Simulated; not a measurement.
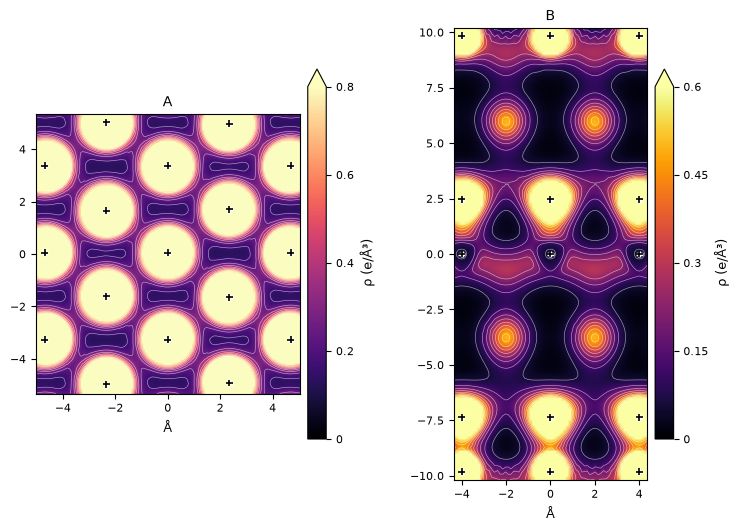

The valence charge density (pseudo) of 2 systems, each on a plane through atoms (crosses mark nuclei in the plane).

Theory: DFT r2SCAN, scalar-relativistic, plane waves, PAW.

System 1: AlGaAs2, the (100) plane of the conventional cell. Space group R3m; a cell that goes back to a database of computed crystals (as listed there, or changed since), not necessarily the ambient phase.

```
CELL_PARAMETERS angstrom
4.01181 0.00000 0.00000
-2.00591 3.47433 0.00000
0.00000 0.00000 19.65075
ATOMIC_POSITIONS crystal
Al 0.66667 0.33333 0.33303
Al 0.33333 0.66667 0.66637
Al 0.00000 0.00000 0.99970
Ga 0.33333 0.66667 0.16688
Ga 0.00000 0.00000 0.50021
Ga 0.66667 0.33333 0.83354
As 0.00000 0.00000 0.12486
As 0.66667 0.33333 0.45820
As 0.33333 0.66667 0.79153
As 0.33333 0.66667 0.29190
As 0.00000 0.00000 0.62523
As 0.66667 0.33333 0.95856
```

System 2: Au, the (101) plane of the conventional cell. Space group R3m; a structure from a database of computed crystals, not necessarily the ambient phase; changed on purpose from its base cell (atom 1 (Au) moved -0.090 A towards its neighbour atom 2 (Au) at 2.870 A); not relaxed (largest force 0.5 eV/Å); computed pressure about −5 GPa in this cell.

Question: Which map belongs to which system?

Answer: Panel A is system 2, Au: the plane holds Au. Au–Au (2.84 Å): the density is about 0.29 e/Å³ at the midpoint. Panel B is system 1, AlGaAs2: the plane holds Al, Ga and As. Al–As (2.46 Å): the density is about 0.49 e/Å³ at the midpoint.

Wall time of the runs: r2SCAN single point (8 atoms), 1.9 min on 2 threads of AMD EPYC 7R43 (Zen 3); r2SCAN cell relaxation (4 atoms), 2.3 min on one thread of Intel Xeon 6975P-C (Granite Rapids). Launch command of the longer: `dft run input.yaml --threads 1 --pin off --max-ram 2560MiB --backend cpu --events-out ev --progress --plain --runs-dir out`. Each time covers all that its run computed. The hosts were shared, and the program was a development build.
